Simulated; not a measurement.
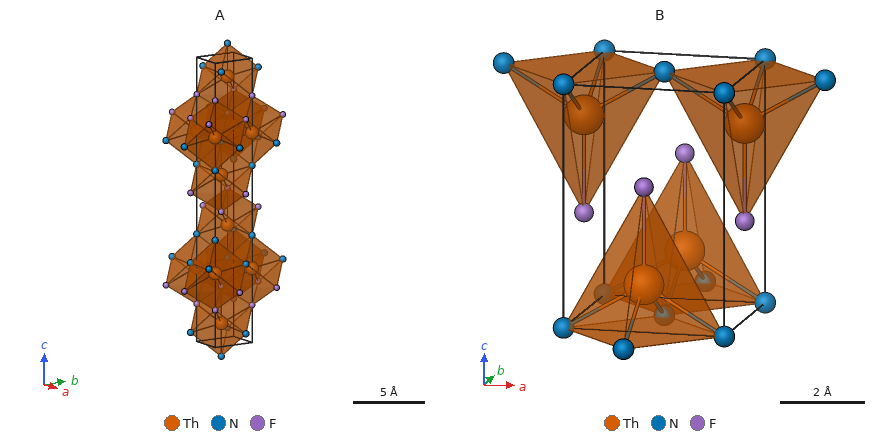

Two structures of ThNF, each relaxed to rest (conventional cells in solid outline, small ones repeated, not to one scale). Method: DFT PBEsol, scalar-relativistic, plane waves, PAW, without spin polarisation.

### Identify the two structures.

A: 18 atoms a cell on a rhombohedral (trigonal R) lattice, R-3m. B: PbFCl type, P4/nmm.

### Compare their energies: which is lower?

A is lower, by 126 meV/atom at this level of theory (energies at zero smearing). Volumes: A 15.3, B 15.9 Å³/atom.

One or both may be structure types tried for this composition rather than known phases.

Time and hardware: of two timed runs behind this, the shorter took 3.9 s of wall time and the longer 48 s, on 4 to 8 threads of Arm Neoverse V2 (where recorded). Some shared hosts; development build.
